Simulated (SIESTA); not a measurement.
System: MnF₂ (space group P4_2/mnm).

Calculation (SIESTA 5.4.2): DFT in numerical atomic orbitals with pseudopotentials, collinear spins; energies at scaled volumes of the given cell, shape and fractions fixed, counted from the fit's minimum, third-order Birch-Murnaghan fit. All runs: collinear spin.

| setting | value |
| --- | --- |
| occupations | Fermi–Dirac |
| smearing width | 0.05 eV |
| potentials | PseudoDojo 0.4 standard, converted to PSML, two zetas on semicore shells |

Settings that differ: PBEsol: k mesh 6×6×8; LDA: k mesh 4×4×6.

What does the calculation give for the energy against volume, with one curve for each functional? The cases: PBEsol; LDA.

The fitted equilibrium volumes, smallest first, are LDA 12.429, PBEsol 13.026 Å³/atom. The fitted bulk moduli, smallest first, are PBEsol 104.6, LDA 121.0 GPa.

PBEsol:
| volume (Å³/atom) | energy (meV/atom) |
| --- | --- |
| 12.32 | 13.98 |
| 12.58 | 5.31 |
| 12.84 | 0.83 |
| 13.11 | 0.14 |
| 13.37 | 2.84 |
| 13.63 | 8.35 |
| 13.89 | 16.51 |

LDA:
| volume (Å³/atom) | energy (meV/atom) |
| --- | --- |
| 12.32 | 0.36 |
| 12.58 | 0.71 |
| 12.84 | 4.92 |
| 13.11 | 12.60 |
| 13.37 | 23.36 |
| 13.63 | 36.81 |
| 13.89 | 52.68 |

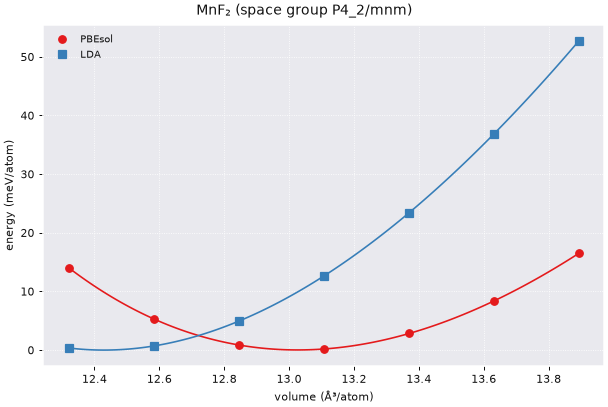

Limits of the calculation: mulliken charges of long orbitals; short basis over semicore shells; the atomic fractions, and in a volume scan the shape, are frozen while scaling, which makes layered, chain and framework solids too stiff.

Wall times with 6 atoms in the input: LDA single point (7 runs), 82 s to 1.7 min each; PBEsol single point (7 runs), 2.6 to 3.8 min each; LDA equation of state, 11 min; PBEsol equation of state, 22 min. They ran on one thread of Arm Neoverse V1 or Intel Xeon Platinum 8259CL (Skylake/Cascade Lake). The times give a sense of scale, and aren't a controlled comparison. The hosts were shared with other jobs, which can slow a run.
